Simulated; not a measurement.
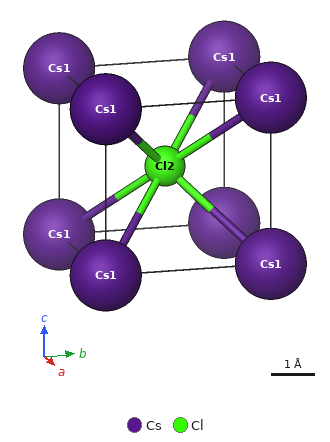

*The input geometry (ball-and-stick view of the cell of the calculation, seen slightly off an axis; atoms are numbered from 1 in the order of the input).*

Near neighbours in the crystal (not all of them lie inside the picture): Cs has 8 Cl at 3.52 Å; Cl has 8 Cs at 3.52 Å.

**Single-point calculation of CsCl**

- system: CsCl (Pm-3m, 2 atoms in the cell)
- method: DFT, PBEsol, all-electron LAPW, Dirac equation with spin-orbit coupling; levels and slopes about the band extrema at the converged density

The structure derives from an entry of the Crystallography Open Database. Figures and captions count atoms from 1; the log counts them from 0 in places.

The program's output:
```
LAPW: plane waves up to 5.539 Å⁻¹, error target 1.0e-3 eV per atom; Dirac's equation on spinors; Cl in spheres of 1.742 Å, 13 of its electrons in bands; Cs in spheres of 1.779 Å, 27 of its electrons in bands (how accurate: hamiltonian.pseudopotentials.lapw.basis_error, Limitations)
Engine: dft, x86_64-unknown-linux-gnu
Pseudopotentials: kind: all_electron
Pseudopotential: Cs, LAPW, valence charge 27, lapw/all_electron/dirac/gaussian/Cs, Dirac's equation, gaussian nucleus
Pseudopotential: Cl, LAPW, valence charge 13, lapw/all_electron/dirac/gaussian/Cl, Dirac's equation, gaussian nucleus
Functional definition: PBEsol
  exchange = pbesol_x
  correlation = pbesol_c
non-collinear run that drives no moment, with spin-orbit: no starting moment large enough to seed its density (crystal.atoms[].spin), no starting occupations that ask for one, no magnetisation constraint and no magnetic field, so the semilocal B_xc is pinned to zero
Crystal: 2 atoms, lattice volume = 67.188 Å³
Basis set: ecut = 116.87711831329082 eV, 179 PW (Γ), exchange–correlation at level 2
Bands: 48, of which v1, the nominal top of the filled ones, is band 40 counted from 1 (39 counted from 0)
Symmetry: 48 space group operations + 48 with time reversal
Magnetic group: BNS 221.93 (UNI 1595), of the structure as read, at distance tolerance 4.1e-5 Å
k-points: 20 of 216
Non-local potential: Cs, projectors of the file, none
Non-local potential: Cl, projectors of the file, none
Initial density: read from a saved state, or passed on in memory by an earlier SCF of this step, an earlier step, the calling program or the single point that the run made first
Stability of the state it starts from, as read at its close in the noncollinear treatment: not read negative (Ritz values of 1 − χ₀K, real part plus size of imaginary part, from 0.92 to 0.98, by its mixing steps under the symmetry group of the SCF that read it)
Initial wavefunctions: plane waves of lowest kinetic energy (no species holds an atomic orbital)
Functional: x = pbesol(κ = 0.804, μ = 0.12345679012345678), c = pbesol(β = 0.046)
NSCF: frozen V_eff on 20 k-points
SCF 1: post-processed at a frozen density
NSCF: frozen V_eff on 82 k-points
post-processed at a frozen density (a non-self-consistent diagonalisation pass)
Frozen density: held to its close (this run's Kohn–Sham map moves it by 0.600 times the closing residual that it is held to, a close tighter than 2.5e-8 e/Å³ being held as that figure; up to 4 times is held)
Magnetization: |M| = 0.0000 μB,  M = (+0.0000, +0.0000, +0.0000) μB
Absolute magnetization: 0.0000 μB (∫|m|)
  site 0: m = (+0.0000, +0.0000, +0.0000) μB, |m| = 0.0000 μB  (R = 1.78 Å)
  site 1: m = (+0.0000, +0.0000, +0.0000) μB, |m| = 0.0000 μB  (R = 1.74 Å)
Free energy (F): -224435.177174 eV
Harris-Foulkes:  -224435.177174 eV  (|F-HF|=1.75e-10)
Internal energy: -224435.177174 eV  (E = F + TS)
E sigma→0 (E₀):  -224435.177174 eV
Fermi energy:    5.434216 eV
--- Per-component energies (eV) ---
  E_band       = -2988.028620
  E_kinetic    = 238217.825785
  E_xc         = -5908.657152
  E_electrostatic = -456744.345807  (all electrons and nuclei)
  E_smearing   = -0.000000  (= −TS)
  E_closure    = 0.000000  (closes the sum)
  E_atoms      = -224428.355623  (free atoms, spherical and without spin; not in F)
  Σ components = -224435.177174   (vs F -224435.177174, Δ=0.00e0)
--- Band table (eV; the first three rows and the last of 20) ---
  k-point 0: bands = ["-206.7232", "-206.7232", "-177.8308", "-177.8308", "-176.1380", "-176.1380", "-176.1380", "-176.1380", "-157.0453", "-157.0453", "-143.2457", "-143.2457", "-143.2457", "-143.2457", "-62.4447", "-62.4447", "-62.4447", "-62.4447", "-60.1570", "-60.1570", "-60.1570", "-60.1570", "-60.1554", "-60.1554", "-13.9185", "-13.9185", "-6.8544", "-6.8544", "-1.5344", "-1.5344", "0.1224", "0.1224", "0.1224", "0.1224", "5.2156", "5.2156", "5.4342", "5.4342", "5.4342", "5.4342", "10.5848", "10.5848", "10.5848", "10.5848", "10.6125", "10.6125", "15.4737", "15.4737"]
  k-point 1: bands = ["-206.7232", "-206.7232", "-177.8308", "-177.8308", "-176.1380", "-176.1380", "-176.1380", "-176.1380", "-157.0453", "-157.0453", "-143.2457", "-143.2457", "-143.2457", "-143.2457", "-62.4447", "-62.4447", "-62.4446", "-62.4446", "-60.1570", "-60.1570", "-60.1570", "-60.1570", "-60.1554", "-60.1554", "-13.8939", "-13.8939", "-6.8693", "-6.8693", "-1.5624", "-1.5624", "0.0230", "0.0230", "0.1704", "0.1704", "4.9446", "4.9446", "5.2536", "5.2536", "5.3581", "5.3581", "10.7781", "10.7781", "11.1956", "11.1956", "11.3622", "11.3622", "15.2212", "15.2212"]
  k-point 2: bands = ["-206.7232", "-206.7232", "-177.8308", "-177.8308", "-176.1380", "-176.1380", "-176.1380", "-176.1380", "-157.0453", "-157.0453", "-143.2457", "-143.2457", "-143.2457", "-143.2457", "-62.4447", "-62.4447", "-62.4446", "-62.4446", "-60.1570", "-60.1570", "-60.1570", "-60.1570", "-60.1554", "-60.1554", "-13.8435", "-13.8435", "-6.9034", "-6.9034", "-1.6353", "-1.6353", "-0.1155", "-0.1155", "0.2710", "0.2710", "4.3296", "4.3296", "5.1055", "5.1055", "5.1979", "5.1979", "11.2930", "11.2930", "12.3915", "12.3915", "13.1508", "13.1508", "14.9626", "14.9626"]
  k-point 19: bands = ["-206.7232", "-206.7232", "-177.8308", "-177.8308", "-176.1380", "-176.1380", "-176.1380", "-176.1380", "-157.0453", "-157.0453", "-143.2457", "-143.2457", "-143.2457", "-143.2457", "-62.4446", "-62.4446", "-62.4446", "-62.4446", "-60.1569", "-60.1569", "-60.1569", "-60.1569", "-60.1554", "-60.1554", "-13.6555", "-13.6555", "-6.6691", "-6.6691", "-2.0515", "-2.0515", "-0.5115", "-0.5115", "-0.5115", "-0.5115", "4.0601", "4.0601", "4.1497", "4.1497", "4.1497", "4.1497", "13.9690", "13.9690", "13.9690", "13.9690", "13.9713", "13.9713", "15.4143", "15.4143"]
```

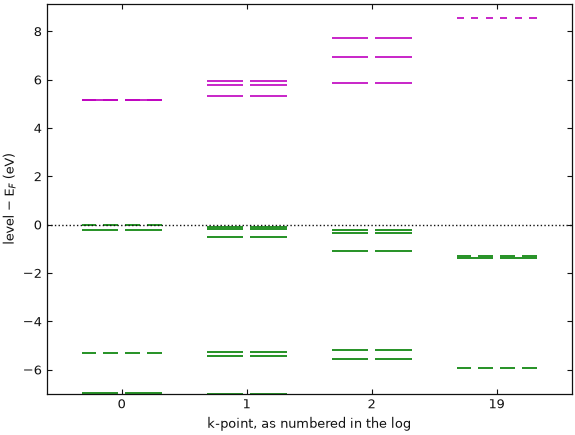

*Kohn–Sham levels near the Fermi level (dotted) at the few k-points that the log prints; levels within 0.02 eV of each other stand side by side.*

Among these points the highest filled and lowest empty levels are 5.15 eV apart, which is the gap on the mesh.

This output came from the following input.

The input:
```yaml
crystal:
  lattice:
    - [4.06534472196, 0.0, 0.0]
    - [0.0, 4.06534472196, 0.0]
    - [0.0, 0.0, 4.06534472196]
  atoms:
    - { symbol: Cs, position: [0.0, 0.0, 0.0] }
    - { symbol: Cl, position: [0.5, 0.5, 0.5] }
kpoints:
  mp_grid: { grid: [6, 6, 6] }
scf:
  occupations: { method: fixed }
hamiltonian:
  xc: pbesol
  pseudopotentials: { kind: all_electron, lapw: { basis_error: 0.001 } }
magnetization:
  noncollinear: true
  spin_orbit: true
output:
  eigenstates:
    kpoints:
      - [0.0, 0.0, 0.0]
      - [0.003235099, 0.0, 0.0]
      - [0.006470197, 0.0, 0.0]
      - [0.012940394, 0.0, 0.0]
      - [0.0, 0.003235099, 0.0]
      - [0.0, 0.006470197, 0.0]
      - [0.0, 0.012940394, 0.0]
      - [0.0, 0.0, 0.003235099]
      - [0.0, 0.0, 0.006470197]
      - [0.0, 0.0, 0.012940394]
      - [0.00228756, 0.00228756, 0.0]
      - [0.00457512, 0.00457512, 0.0]
      - [0.00915024, 0.00915024, 0.0]
      - [0.001867785, 0.001867785, 0.001867785]
      - [0.00373557, 0.00373557, 0.00373557]
      - [0.00747114, 0.00747114, 0.00747114]
      - [0.001320723, 0.001320723, -0.002641447]
      - [0.002641447, 0.002641447, -0.005282894]
      - [0.005282894, 0.005282894, -0.010565788]
      - [0.0, -0.5, -0.5]
      - [0.003235099, -0.5, -0.5]
      - [0.006470197, -0.5, -0.5]
      - [0.012940394, -0.5, -0.5]
      - [0.0, -0.496764901, -0.5]
      - [0.0, -0.493529803, -0.5]
      - [0.0, -0.487059606, -0.5]
      - [0.0, -0.5, -0.496764901]
      - [0.0, -0.5, -0.493529803]
      - [0.0, -0.5, -0.487059606]
      - [0.00228756, -0.49771244, -0.5]
      - [0.00457512, -0.49542488, -0.5]
      - [0.00915024, -0.49084976, -0.5]
      - [0.0, -0.49771244, -0.49771244]
      - [0.0, -0.49542488, -0.49542488]
      - [0.0, -0.49084976, -0.49084976]
      - [0.001867785, -0.498132215, -0.498132215]
      - [0.00373557, -0.49626443, -0.49626443]
      - [0.00747114, -0.49252886, -0.49252886]
      - [0.001320723, -0.498679277, -0.502641447]
      - [0.002641447, -0.497358553, -0.505282894]
      - [0.005282894, -0.494717106, -0.510565788]
      - [0.0, 0.0, 0.0]
      - [0.003235099, 0.0, 0.0]
      - [0.006470197, 0.0, 0.0]
      - [0.012940394, 0.0, 0.0]
      - [0.0, 0.003235099, 0.0]
      - [0.0, 0.006470197, 0.0]
      - [0.0, 0.012940394, 0.0]
      - [0.0, 0.0, 0.003235099]
      - [0.0, 0.0, 0.006470197]
      - [0.0, 0.0, 0.012940394]
      - [0.00228756, 0.00228756, 0.0]
      - [0.00457512, 0.00457512, 0.0]
      - [0.00915024, 0.00915024, 0.0]
      - [0.001867785, 0.001867785, 0.001867785]
      - [0.00373557, 0.00373557, 0.00373557]
      - [0.00747114, 0.00747114, 0.00747114]
      - [0.001320723, 0.001320723, -0.002641447]
      - [0.002641447, 0.002641447, -0.005282894]
      - [0.005282894, 0.005282894, -0.010565788]
      - [0.0, -0.5, -0.5]
      - [0.003235099, -0.5, -0.5]
      - [0.006470197, -0.5, -0.5]
      - [0.012940394, -0.5, -0.5]
      - [0.0, -0.496764901, -0.5]
      - [0.0, -0.493529803, -0.5]
      - [0.0, -0.487059606, -0.5]
      - [0.0, -0.5, -0.496764901]
      - [0.0, -0.5, -0.493529803]
      - [0.0, -0.5, -0.487059606]
      - [0.00228756, -0.49771244, -0.5]
      - [0.00457512, -0.49542488, -0.5]
      - [0.00915024, -0.49084976, -0.5]
      - [0.0, -0.49771244, -0.49771244]
      - [0.0, -0.49542488, -0.49542488]
      - [0.0, -0.49084976, -0.49084976]
      - [0.001867785, -0.498132215, -0.498132215]
      - [0.00373557, -0.49626443, -0.49626443]
      - [0.00747114, -0.49252886, -0.49252886]
      - [0.001320723, -0.498679277, -0.502641447]
      - [0.002641447, -0.497358553, -0.505282894]
      - [0.005282894, -0.494717106, -0.510565788]
    de_dk: true
    e_range: [-3, 8.15059254]
checkpoint:
  read: ck
  post_process_only: true
```

Launch command:
```bash
dft run input.yaml --threads 1 --pin off --max-ram 3072MiB --backend cpu --events-out ev --progress --plain --runs-dir out
```

Summary:

```csv
quantity,value
outcome,converged
space group (tolerance 0.01 Å),Pm-3m (221)
electrons in bands (core shells apart),40
free energy,−224435.1772 eV
Fermi energy,5.434 eV
gap on the k-point mesh,5.15 eV
net moment of the cell,0.00 μB
integrated absolute moment,0.00 μB
hardware,"1 thread of Intel Xeon @ 2.90GHz (Ice Lake), 64 GiB of memory available, shared host"
wall time,40 s
peak memory,0.42 GiB
```
